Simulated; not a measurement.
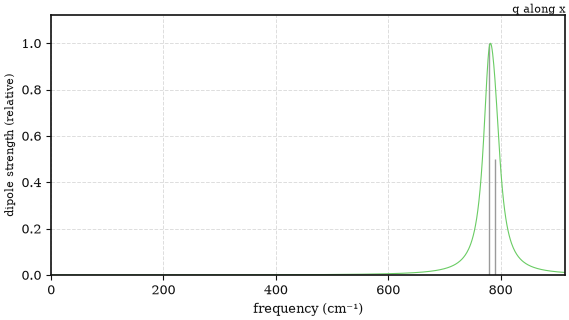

Plotted: polar optical modes, transverse and longitudinal, approaching the zone centre along x for BAs, space group F-43m (No. 216). Lines are broadened by Lorentzians of 26 cm⁻¹ full width; the spectrum is scaled to its strongest line.

Starting cell:
```
CELL_PARAMETERS angstrom
0.00000 2.29322 2.29322
2.29322 0.00000 2.29322
2.29322 2.29322 0.00000
ATOMIC_POSITIONS crystal
B 0.00000 0.00000 0.00000
As 0.75000 0.75000 0.75000
```

Calculation: optical phonons of an insulator on the approach to the zone centre along x, y and z with the field of polar modes, imaginary frequencies are negative; plane waves with PAW datasets. Level: PBE, no spin polarisation.

```tsv
setting	value
wave cutoff	420 eV
k mesh	10×10×10
occupations	fixed
pressure	25 GPa
```

Question: Which of the stronger lines are transverse and which longitudinal?

Answer: The transverse (TO, twofold) lines lie at 779.8 and the longitudinal (LO) ones at 790.4 cm⁻¹, the same along x, y and z by the cubic symmetry.

Keep in mind: a crossing between the sampled k points may be missed; response not fully shown to be converged on the k mesh.

The computed values:

```json
{"at": "x", "frequency (cm⁻¹)": "779.8", "degeneracy": "2", "dipole strength ((D/Å)²/amu)": "3.56"}
{"at": "x", "frequency (cm⁻¹)": "790.4", "degeneracy": "1", "dipole strength ((D/Å)²/amu)": "1.78"}
```

The PBE phonon run behind this took 68 s of wall time on one thread of Arm Neoverse V1, with a peak memory of 0.53 GiB. The command was `dft run input.yaml --threads 1 --pin off --max-ram 3072MiB --backend cpu --events-out ev --progress --plain --runs-dir out`. The host was shared, so the time is rough. The program was a development build.
